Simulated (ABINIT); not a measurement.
**PbS: band-structure run (part 1 of 2)**

PbS (R3m, 2 atoms in the cell), computed with Kohn-Sham DFT of a periodic cell, TB-mBJ, JTH PAW LDA v2.0, no spin polarisation (ABINIT 10.8.3).

The structure derives from a Materials Project entry.

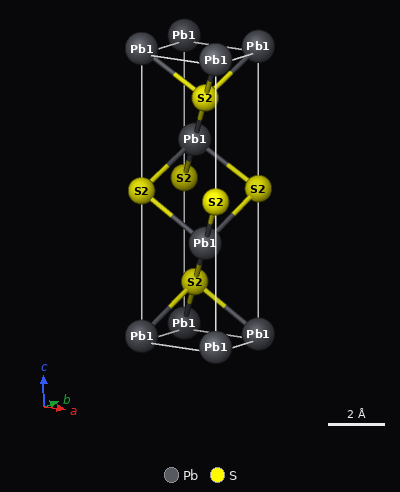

The structure as given in the input (ball-and-stick view of the cell 3 times as large as that of the calculation, set on its symmetry axes, seen slightly off an axis; atoms are numbered from 1 in the order of the input). An atom can appear more than once, as a periodic image. Near neighbours in the periodic cell (some may lie outside the picture): Pb has 6 S at 2.96 to 3.02 Å; S has 6 Pb at 2.96 to 3.02 Å.

**Summary**

```json
{"quantity": "outcome", "value": "converged"}
{"quantity": "space group (tolerance 0.01 Å)", "value": "R3m (160)"}
{"quantity": "electrons treated", "value": "20"}
{"quantity": "Fermi energy", "value": "6.771 eV"}
{"quantity": "gap on the k-point mesh", "value": "1.49 eV"}
{"quantity": "gap on the band path", "value": "1.10 eV"}
{"quantity": "hardware", "value": "1 thread of Arm Neoverse V1, 24 GiB of memory available, shared host"}
{"quantity": "wall time", "value": "9.3 min"}
{"quantity": "peak memory", "value": "0.18 GiB"}
```

**Notes**

Spin–orbit coupling is left out, which matters for Pb.

**The input**
```
# Datasets: ground state, then fixed potential
ndtset 2

# Pseudopotentials
pp_dirpath "./"
pseudos "Pb.LDA_PW-JTH.xml, S.LDA_PW-JTH.xml"

# Structure
acell 3*1.0 Angstrom
rprim
     2.1126617058     1.2197458045     3.4519162518
    -2.1126617058     1.2197458045     3.4519162518
     0.0000000000    -2.4394916091     3.4519162518
ntypat 2
znucl 82 16
natom 2
typat 1 2
xred
     0.9805657800     0.9805657800     0.9805657800
     0.4750355500     0.4750355500     0.4750355500

# Plane-wave basis
ecut 26.0
pawecutdg 48.0

# Exchange and correlation
ixc -208012
usekden 1
pawxcdev 0

# Bands and occupations
occopt 3
tsmear 0.05 eV

# SCF cycle
nstep 100
diemix 0.3
optforces 0
optstress 0

# Output
iomode 3
prtwf 0
prteig 0
prtebands 0
enunit 1
prtden1 1
prtkden1 1
prtvha1 1
prtvclmb1 1
prtpot1 1

# Dataset 1
kptopt1 1
ngkpt1 7 7 7
nshiftk1 1
shiftk1 0.0 0.0 0.0
nband1 14
tolvrs1 1.0e-7

# Dataset 2: bands along G-L-B1
iscf2 -2
getden2 1
getkden2 1
nband2 20
nbdbuf2 4
tolwfr2 1.0e-11
kptopt2 -2
ndivsm2 6
prteig2 1
prtvol2 -3
kptbounds2
     0.0000000000     0.0000000000     0.0000000000
     0.5000000000     0.0000000000     0.0000000000
     0.5000000000     0.2499056766    -0.2499056766
```

Run as:
```bash
abinit run.abi > log 2>&1
```

**What the program printed**
```
.Version 10.8.3 of ABINIT
 DATASET    1 : space group R3 m (#160); Bravais hR (rhombohedral)
================================================================================
 Values of the parameters that define the memory need for DATASET  1.
     intxc =       0    ionmov =       0      iscf =       7    lmnmax =      18
     lnmax =       6     mgfft =      40  mpssoang =       3    mqgrid =    3001
     natom =       2  nloc_mem =       2    nspden =       1   nspinor =       1
    nsppol =       1      nsym =       6    n1xccc =       1    ntypat =       2
    occopt =       3   xclevel =       2
       mpw =        2293          nfft =       64000          nkpt =          44
 PAW method is used; the additional fine FFT grid is defined by:
   mgfftf=        50    nfftf =    125000
================================================================================
================================================================================

 DATASET    2 : space group R3 m (#160); Bravais hR (rhombohedral)
================================================================================
 Values of the parameters that define the memory need for DATASET  2.
     intxc =       0    ionmov =       0      iscf =      -2    lmnmax =      18
     lnmax =       6     mgfft =      40  mpssoang =       3    mqgrid =    3001
     natom =       2  nloc_mem =       2    nspden =       1   nspinor =       1
    nsppol =       1      nsym =       6    n1xccc =       1    ntypat =       2
    occopt =       3   xclevel =       2
       mpw =        2290          nfft =       64000          nkpt =          14
 PAW method is used; the additional fine FFT grid is defined by:
   mgfftf=        50    nfftf =    125000
================================================================================
================================================================================

--------------------------------------------------------------------------------
------------- Echo of variables that govern the present computation ------------
--------------------------------------------------------------------------------
 -outvars: echo values of preprocessed input variables --------
            acell      1.8897261259E+00  1.8897261259E+00  1.8897261259E+00 Bohr
              amu      2.07200000E+02  3.20660000E+01
           diemix      3.00000000E-01
             ecut      2.60000000E+01 Hartree
           enunit           1
           getden1          0
           getden2          1
          getkden1          0
          getkden2          1
             iscf1          7
             iscf2         -2
              ixc     -208012
           jdtset        1    2
           kptopt1          1
           kptopt2         -2
         kptrlatt        7    0    0      0    7    0      0    0    7
          kptrlen1     5.58929283E+01
          kptrlen2     3.00000000E+01
            natom           2
            nband1         14
            nband2         20
           nbdbuf1          0
           nbdbuf2          4
           ndtset           2
           ndivsm1          0
           ndivsm2          6
            ngfft          40      40      40
          ngfftdg          50      50      50
             nkpt1         44
             nkpt2         14
            nstep         100
             nsym           6
           ntypat           2
           occopt           3
        optforces           0
        optstress           0
        pawecutdg      4.80000000E+01 Hartree
         pawxcdev           0
        prtebands           0
           prteig1          0
           prteig2          1
          prtkden           1
           prtpot1          1
           prtpot2          0
         prtvclmb1          1
         prtvclmb2          0
           prtvha1          1
           prtvha2          0
           prtvol1          0
           prtvol2         -3
            prtwf           0
            rprim      2.1126617058E+00  1.2197458045E+00  3.4519162518E+00
                      -2.1126617058E+00  1.2197458045E+00  3.4519162518E+00
                       0.0000000000E+00 -2.4394916091E+00  3.4519162518E+00
           shiftk1     0.00000000E+00  0.00000000E+00  0.00000000E+00
           shiftk2     5.00000000E-01  5.00000000E-01  5.00000000E-01
          spgroup         160
           tolvrs1     1.00000000E-07
           tolvrs2     0.00000000E+00
           tolwfr1     0.00000000E+00
           tolwfr2     1.00000000E-11
           tsmear      1.83746611E-03 Hartree
            typat      1  2
          usekden           1
           useylm           1
           xangst      2.9748051561E-17 -9.8056571565E-11  1.0154492856E+01
                       1.5290939704E-17 -4.7503561691E-11  4.9193488057E+00
            xcart      5.6215670229E-17 -1.8530006510E-10  1.9189210445E+01
                       2.8895688248E-17 -8.9768721600E-11  9.2962219606E+00
             xred      9.8056578000E-01  9.8056578000E-01  9.8056578000E-01
                       4.7503555000E-01  4.7503555000E-01  4.7503555000E-01
            znucl       82.00000   16.00000

================================================================================

 chkinp: Checking input parameters for consistency, jdtset=   1.

 chkinp: Checking input parameters for consistency, jdtset=   2.

================================================================================
== DATASET  1 ==================================================================

--- !DatasetInfo
iteration_state: {dtset: 1, }
dimensions: {natom: 2, nkpt: 44, mband: 14, nsppol: 1, nspinor: 1, nspden: 1, mpw: 2293, }
cutoff_energies: {ecut:  26.0, pawecutdg:  48.0, }
electrons: {nelect:   2.00000000E+01, charge:   0.00000000E+00, occopt:   3.00000000E+00, tsmear:   1.83746611E-03, }
meta: {optdriver: 0, ionmov: 0, optcell: 0, iscf: 7, paral_kgb: 0, }
...

 Real(R)+Recip(G) space primitive vectors, cartesian coordinates (Bohr,Bohr^-1):
 R(1)=  3.9923520  2.3049855  6.5231763  G(1)=  0.1252395  0.0723070  0.0510999
 R(2)= -3.9923520  2.3049855  6.5231763  G(2)= -0.1252395  0.0723070  0.0510999
 R(3)=  0.0000000 -4.6099710  6.5231763  G(3)=  0.0000000 -0.1446141  0.0510999
 Unit cell volume ucvol=  3.6016988E+02 bohr^3
 Angles (23,13,12)=  5.99750259E+01  5.99750259E+01  5.99750259E+01 degrees

 Coarse grid specifications (used for wave-functions):

 getcut: wavevector=  0.0000  0.0000  0.0000  ngfft=  40  40  40
         ecut(hartree)=     26.000   => boxcut(ratio)=   2.18165

 Fine grid specifications (used for densities):

 getcut: wavevector=  0.0000  0.0000  0.0000  ngfft=  50  50  50
         ecut(hartree)=     48.000   => boxcut(ratio)=   2.00784

--- Pseudopotential description ------------------------------------------------
- pspini: atom type   1  psp file is ./Pb.LDA_PW-JTH.xml
 Pseudopotential format is: paw10
 basis_size (lnmax)=  6 (lmn_size= 18), orbitals=   0   0   1   1   2   2
 Spheres core radius: rc_sph= 2.40264019
 Shapefunction is BESSEL type: shapef(r,l)=aa(1,l)*jl(q(1,l)*r)+aa(2,l)*jl(q(2,l)*r)
 Radius for shape functions =  2.00872932
 Compensation charge density is not taken into account in XC energy/potential

- pspini: atom type   2  psp file is ./S.LDA_PW-JTH.xml
 Pseudopotential format is: paw10
 basis_size (lnmax)=  4 (lmn_size=  8), orbitals=   0   0   1   1
 Spheres core radius: rc_sph= 1.90380259
 Shapefunction is SIN type: shapef(r)=[sin(pi*r/rshp)/(pi*r/rshp)]**2
 Radius for shape functions =  1.40128485
 Compensation charge density is not taken into account in XC energy/potential

   4.97026020E+02                                ecore*ucvol(ha*bohr**3)
--------------------------------------------------------------------------------

================================================================================

--- !BeginCycle
iteration_state: {dtset: 1, }
solver: {iscf: 7, nstep: 100, nline: 4, wfoptalg: 10, }
tolerances: {tolvrs: 1.00E-07, }
...

     iter   Etot(hartree)      deltaE(h)  residm     vres2
 ETOT  1  -56.240146346919    -5.624E+01 5.168E+00 2.438E+03
 ETOT  2  -57.561885320348    -1.322E+00 6.348E-01 2.739E+02
 ETOT  3  -57.273183238826     2.887E-01 3.602E-01 1.181E+02
 ETOT  4  -57.414356128593    -1.412E-01 5.026E-02 4.323E+01
 ETOT  5  -57.476210057421    -6.185E-02 1.393E-02 1.089E+01
 ETOT  6  -57.469545310146     6.665E-03 4.763E-02 3.784E+00
 ETOT  7  -57.426186219890     4.336E-02 6.336E-03 9.346E-01
 ETOT  8  -57.432031501244    -5.845E-03 2.403E-03 4.717E-01
 ETOT  9  -57.440555081174    -8.524E-03 4.312E-03 1.241E-01
 ETOT 10  -57.445444937879    -4.890E-03 7.303E-03 5.055E-02
 ETOT 11  -57.442823426584     2.622E-03 9.470E-03 2.460E-02
 ETOT 12  -57.443236943543    -4.135E-04 2.307E-03 1.105E-02
 ETOT 13  -57.443956128851    -7.192E-04 2.696E-04 4.990E-03
 ETOT 14  -57.444300883382    -3.448E-04 1.408E-04 2.625E-03
 ETOT 15  -57.444247310241     5.357E-05 1.620E-04 1.525E-03
 ETOT 16  -57.444094669646     1.526E-04 1.204E-04 6.499E-04
 ETOT 17  -57.444003740479     9.093E-05 2.131E-04 2.887E-04
 ETOT 18  -57.444036933551    -3.319E-05 1.150E-04 1.432E-04
 ETOT 19  -57.444049326668    -1.239E-05 5.289E-05 7.158E-05
 ETOT 20  -57.443998337343     5.099E-05 5.331E-05 3.517E-05
 ETOT 21  -57.444038801554    -4.046E-05 2.377E-05 2.114E-05
 ETOT 22  -57.444037967524     8.340E-07 5.415E-06 9.524E-06
 ETOT 23  -57.444034363529     3.604E-06 2.096E-05 4.279E-06
 ETOT 24  -57.444025313014     9.051E-06 3.805E-06 2.071E-06
 ETOT 25  -57.444015795789     9.517E-06 1.635E-05 1.129E-06
 ETOT 26  -57.444013291847     2.504E-06 2.589E-06 4.959E-07
 ETOT 27  -57.444014771361    -1.480E-06 1.197E-05 2.309E-07
 ETOT 28  -57.444014787168    -1.581E-08 2.078E-06 1.129E-07
 ETOT 29  -57.444014262515     5.247E-07 8.054E-06 5.520E-08

 At SCF step   29       vres2   =  5.52E-08 < tolvrs=  1.00E-07 =>converged.

Result for kinetic energy density :

--------------------------------------------------------------------------------
 Total kinetic energy density [Ha/Bohr^3]
)     Maximum=    4.7516E-01  at reduced coord.    0.4600    0.4800    0.4800
)     Minimum=    1.8981E-04  at reduced coord.    0.9800    0.9800    0.9800
   Integrated=    9.3331E+00
--------------------------------------------------------------------------------

--- !ResultsGS
iteration_state: {dtset: 1, }
comment   : Summary of ground state results
lattice_vectors:
- [  3.9923520,   2.3049855,   6.5231763, ]
- [ -3.9923520,   2.3049855,   6.5231763, ]
- [  0.0000000,  -4.6099710,   6.5231763, ]
lattice_lengths: [   7.98772,    7.98772,    7.98772, ]
lattice_angles: [ 59.975,  59.975,  59.975, ] # degrees, (23, 13, 12)
lattice_volume:   3.6016988E+02
convergence: {deltae:  5.247E-07, res2:  5.520E-08, residm:  8.054E-06, diffor:  0.000E+00, }
etotal    :  -5.74440143E+01
entropy   :   0.00000000E+00
fermie    :   2.48814989E-01
cartesian_stress_tensor: null
pressure_GPa: null
xred      :
- [  9.8057E-01,   9.8057E-01,   9.8057E-01, Pb]
- [  4.7504E-01,   4.7504E-01,   4.7504E-01,  S]
cartesian_forces: null
force_length_stats: {min: null, max: null, mean: null, }
...

 Integrated electronic density in atomic spheres:
 ------------------------------------------------
 Atom  Sphere_radius  Integrated_density
    1        2.40264         11.29609569
    2        1.90380          3.54452225

================================================================================

 ----iterations are completed or convergence reached----

 Mean square residual over all n,k,spin=   27.662E-09; max=  80.545E-07
 reduced coordinates (array xred) for    2 atoms
       0.980565780000      0.980565780000      0.980565780000
       0.475035550000      0.475035550000      0.475035550000
 rms dE/dt=  0.0000E+00; max dE/dt=  0.0000E+00; dE/dt below (all hartree)
    1       0.000000000000      0.000000000000      0.000000000000
    2       0.000000000000      0.000000000000      0.000000000000

 cartesian coordinates (angstrom) at end:
    1      0.00000000000000    -0.00000000009806    10.15449285582283
    2      0.00000000000000    -0.00000000004750     4.91934880568325
 length scales=  1.889726125908  1.889726125908  1.889726125908 bohr
              =  1.000000000000  1.000000000000  1.000000000000 angstroms
 Fermi (or HOMO) energy (eV) =   6.77060   Average Vxc (eV)=  -7.57158
 Eigenvalues (   eV  ) for nkpt=  44  k points:
 kpt#   1, nband= 14, wtk=  0.00292, kpt=  0.0000  0.0000  0.0000 (reduced coord)
 -11.07181  -11.07181  -11.07179  -11.07134  -11.07134   -7.28674    0.52469    3.95553
   3.95553    3.95977   11.78130   11.81182   11.81182   13.21028
 prteigrs : prtvol=0 or 1, do not print more k-points.

--- !EnergyTerms
iteration_state     : {dtset: 1, }
comment             : Components of total free energy in Hartree
kinetic             :  9.33314151768766E+00
hartree             :  2.07190091265087E+01
xc                  : -8.00469702816363E-01
Ewald energy        : -5.51890746966285E+01
psp_core            :  1.37997662124232E+00
local_psp           : -6.66133106246062E+01
PAW spherical_terms :  3.37267134970007E+01
internal            : -5.74440142616116E+01
'-kT*entropy'       : -9.03386632593849E-10
total_energy        : -5.74440142625150E+01
total_energy_eV     : -1.56313125961694E+03
...

--- !EnergyTermsDC
iteration_state     : {dtset: 1, }
comment             : '"Double-counting" decomposition of free energy'
band_energy         : -3.80889003928152E+00
Ewald energy        : -5.51890746966285E+01
psp_core            :  1.37997662124232E+00
xc_dc               : -1.63615919480336E+01
PAW spherical_terms :  1.65355651848475E+01
internal            : -5.74440148778539E+01
'-kT*entropy'       : -9.03386632593849E-10
total_energy_dc     : -5.74440148787572E+01
total_energy_dc_eV  : -1.56313127638574E+03
...
```
